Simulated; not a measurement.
GdIn₅Rh

Input file:

```
crystal:
  lattice:
    - [4.5830618188, 0.0, 0.0]
    - [0.0, 4.5830618188, 0.0]
    - [0.0, 0.0, 7.3713351468]
  atoms:
    - { symbol: Gd, position: [0.0, 0.0, 0.0], spin: 7.0 }
    - { symbol: In, position: [0.5, 0.5, 0.0] }
    - { symbol: In, position: [0.5, 0.0, 0.69787436] }
    - { symbol: In, position: [0.5, 0.0, 0.30212564] }
    - { symbol: In, position: [0.0, 0.5, 0.69787436] }
    - { symbol: In, position: [0.0, 0.5, 0.30212564] }
    - { symbol: Rh, position: [0.0, 0.0, 0.5], spin: 0.6 }
hamiltonian:
  xc: pbesol
  pseudopotentials: { kind: paw }
magnetization:
  spin_polarized: true
kpoints:
  mp_grid: { grid: [6, 6, 4] }
scf:
  occupations: { method: fermi_dirac, width: 0.05 }
output:
  forces: true
  stress: true
  eigenvalues: true
  write_density: true
  write_potential: true
  elf: true
  volumetric_format: npy
```

Run with:

```sh
dft run input.yaml --threads 4 --pin off --max-ram 11264MiB --backend cpu --events-out ev --progress --plain --runs-dir out
```

Below, planes, directions and counts refer to the conventional cell (a = 4.58 Å, b = 4.58 Å, c = 7.37 Å, α = 90.00°, β = 90.00°, γ = 90.00°).

Space group P4/mmm; a structure from a database of computed crystals, not necessarily the ambient phase; spin-polarised.

Computed with Kohn-Sham DFT of a periodic cell, PBEsol, built-in PAW.

The density is the valence pseudo-density of a PAW calculation; it isn't the true density close to the nuclei.

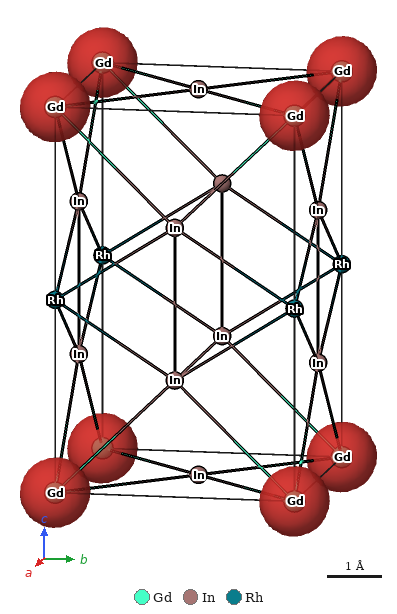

Figure 1. Isosurfaces of the magnetisation density (up minus down) at +1.5 (red) and −1.5 e/Å³ (blue), seen slightly off an axis. Sticks mark near contacts.

Q: Where is the spin, and how is it ordered?

A: The spin density sits on Gd: +6.9 μB in one cell of 7 atoms: parallel moments, as they must be, since the calculation's own cell holds one magnetic site. The cell of the calculation (7 atoms) carries 6.9 μB of net spin moment. Only one sign reaches the isovalue.

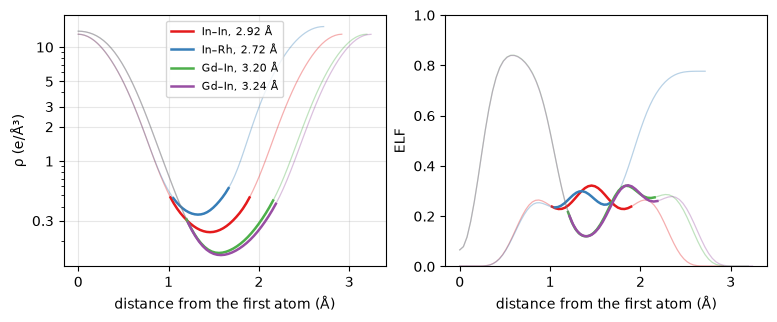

Figure 2. Valence pseudo-density and electron localisation function along straight lines between neighbouring atoms. Thin, pale parts lie inside the atomic spheres.

Q: What can be read from the curves?

A: In–In (2.92 Å): ρ is about 0.24 e/Å³ halfway; the ELF is about 0.30 at the midpoint: no localised pair shows between them.
In–Rh (2.72 Å): ρ at the midpoint is about 0.34 e/Å³; the ELF is about 0.30 at the midpoint (no localised pair shows between them).
Gd–In (3.20 Å): the density is about 0.16 e/Å³ at the midpoint; the ELF is about 0.20 at the midpoint; no shared electron pair shows on this line.
Gd–In (3.24 Å): ρ at the midpoint is about 0.15 e/Å³; the ELF is about 0.20 at the midpoint: no localised pair shows between them.

Q: Does the calculation give a band gap?

A: It has no gap at the Fermi level at this level of theory.

The PBEsol single point behind this (7 atoms in its input) took 22 s on 4 threads of Arm Neoverse V2, with a peak memory of 0.88 GiB. The host was shared with other jobs. The program was a development build.
